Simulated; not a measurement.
## Electronic structure of Si₃₁As (cell charge +1, with a compensating background) (cell with a defect) in real space

The calculation's input:

```
crystal:
  lattice:
    - [5.4700936576, -5.4700936576, 5.4700936576]
    - [-5.4700936576, 5.4700936576, 5.4700936576]
    - [-5.4700936576, -5.4700936576, -5.4700936576]
  atoms:
    - { symbol: As, position: [0.25, 0.0, 0.5] }
    - { symbol: Si, position: [0.4992218912, 0.0, 0.2477950394] }
    - { symbol: Si, position: [0.75, 0.0, 0.0] }
    - { symbol: Si, position: [-0.0022049606, 0.2492218912, 0.5] }
    - { symbol: Si, position: [0.25, 0.2492218912, 0.2477950394] }
    - { symbol: Si, position: [-0.0022049606, 0.0, 0.7492218912] }
    - { symbol: Si, position: [0.75, 0.5, 0.5] }
    - { symbol: Si, position: [0.5022049606, 0.2522049606, 0.0014268518] }
    - { symbol: Si, position: [0.7514268518, 0.2522049606, 0.7522049606] }
    - { symbol: Si, position: [0.0007781088, 0.4985731482, 0.2507781088] }
    - { symbol: Si, position: [0.4992218912, 0.7477950394, 0.5] }
    - { symbol: Si, position: [0.25, 0.5, 0.0] }
    - { symbol: Si, position: [0.7485731482, 0.7507781088, 0.2507781088] }
    - { symbol: Si, position: [0.5022049606, 0.5014268518, 0.7522049606] }
    - { symbol: Si, position: [0.0007781088, 0.7507781088, -0.0014268518] }
    - { symbol: Si, position: [0.25, 0.7477950394, 0.7492218912] }
    - { symbol: Si, position: [0.25, 0.7496957754, -0.0002915018] }
    - { symbol: Si, position: [0.5003042246, 0.7500127228, 0.7503042246] }
    - { symbol: Si, position: [0.7497084982, 0.7496957754, 0.5] }
    - { symbol: Si, position: [-0.0003042246, 0.0, 0.9997084982] }
    - { symbol: Si, position: [0.25, 0.0, 0.7576483877] }
    - { symbol: Si, position: [-0.0076483877, 0.7423516123, 0.2423516123] }
    - { symbol: Si, position: [0.7502915018, 0.2499872772, 0.0002915018] }
    - { symbol: Si, position: [0.5076483877, 0.0, 0.5] }
    - { symbol: Si, position: [0.7497084982, 0.0, 0.2496957754] }
    - { symbol: Si, position: [1.27228e-05, 0.2503042246, 0.7503042246] }
    - { symbol: Si, position: [0.4999872772, 0.5002915018, 0.0002915018] }
    - { symbol: Si, position: [0.25, 0.2576483877, 0.5] }
    - { symbol: Si, position: [0.7502915018, 0.5002915018, 0.7499872772] }
    - { symbol: Si, position: [0.5003042246, 0.2503042246, 0.2500127228] }
    - { symbol: Si, position: [-0.0003042246, 0.4997084982, 0.5] }
    - { symbol: Si, position: [0.25, 0.4997084982, 0.2496957754] }
  host:
    lattice:
      - [0.0, 2.7350468288, 2.7350468288]
      - [2.7350468288, 0.0, 2.7350468288]
      - [2.7350468288, 2.7350468288, 0.0]
    atoms:
      - { symbol: Si, position: [0.25, 0.25, 0.25] }
      - { symbol: Si, position: [0.0, 0.0, 0.0] }
total_charge: 1
basis:
  ecutwfc: 420
  xc_grid: 2
kpoints:
  mp_grid: { grid: [2, 2, 2], shift: [0.5, 0.5, 0.5] }
hamiltonian:
  xc: pbe
scf:
  occupations: { method: gaussian, width: 0.02 }
output:
  forces: true
  stress: false
  eigenvalues: true
  charged_corrections:
    defect_position: [0.25, 0.0, 0.5]
    epsilon: [[12.9837, 0.0, 0.0], [0.0, 12.9837, 0.0], [0.0, 0.0, 12.9837]]
  write_density: true
  write_potential: true
  elf: true
  volumetric_format: npy
relax:
  adjacent_minimum: "off"
  f_tol: 0.03
  max_steps: 40
```

Launched as:

```sh
dft run input.yaml --threads 8 --pin off --max-ram 16384MiB --backend cpu --events-out ev --progress --plain --runs-dir out
```

The fields are those of the relaxed geometry.

The calculation used DFT PBE, scalar-relativistic, plane waves, PAW.

The density is the valence pseudo-density of a PAW calculation; it isn't the true density close to the nuclei.

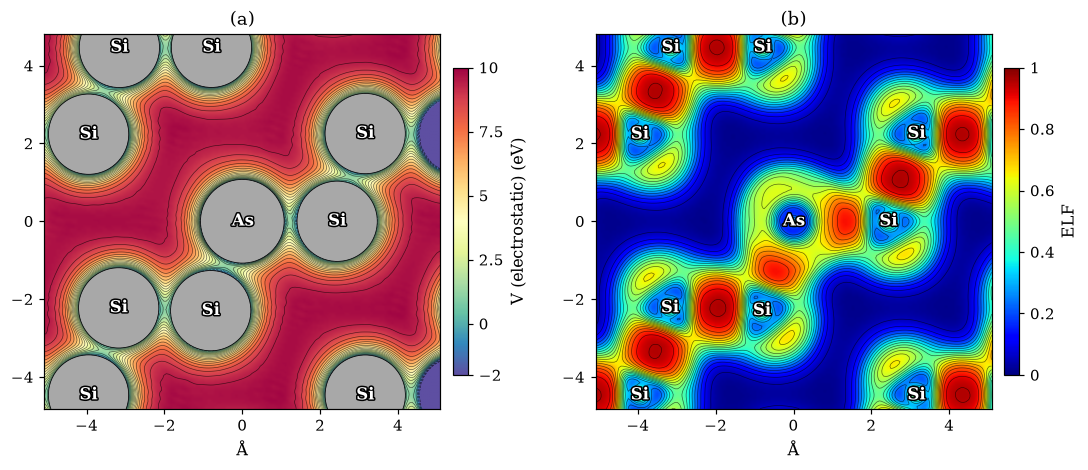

Figure 1. (a) electrostatic potential (local pseudopotential plus Hartree) felt by an electron; (b) ELF on the (11̄0) plane of the calculation cell. Grey discs cover the atomic cores in the potential map.

### Interpret the plot.

The section cuts through As and Si sites.
Si–Si (2.37 Å): the ELF peaks at about 0.95 between the atoms, as expected for a shared electron pair.
Si–As (2.44 Å): the ELF peaks at about 0.90 between the atoms (a covalent bond).
Outside the cores the potential energy rises away from the atoms and is highest about 2.2 Å from the nearest atoms; its zero is arbitrary.

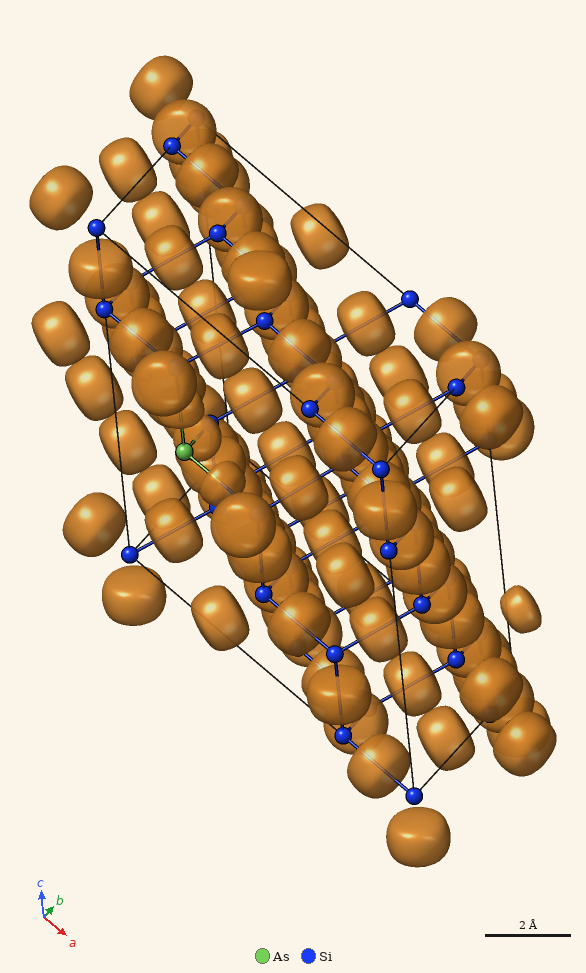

Figure 2. Isosurface of the ELF at 0.75 (orange), seen slightly off an axis. Core shells and regions of very low density are left out. Sticks mark near contacts.

### What do the ELF domains correspond to?

The surface consists of four regions between bonded As–Si atoms (shared pairs) and 60 regions between bonded Si–Si atoms (shared pairs), counted in one cell of 32 atoms. Regions shared between cells count once.


Si–Si (2.36 Å): the ELF peaks at about 0.95 between the atoms: a covalent bond.

### Does the calculation make it a metal, or give it a gap?

It is gapped, with a Kohn–Sham gap of 1.3 eV at the computed k-points (the band edges may lie off the mesh, which would make the gap smaller).

The PBE relaxation behind this (32 atoms in its input) took 8.6 s of wall time on 8 threads of Arm Neoverse V1, with a peak memory of 1 GiB. The machine was shared with other jobs. The program was a development build.
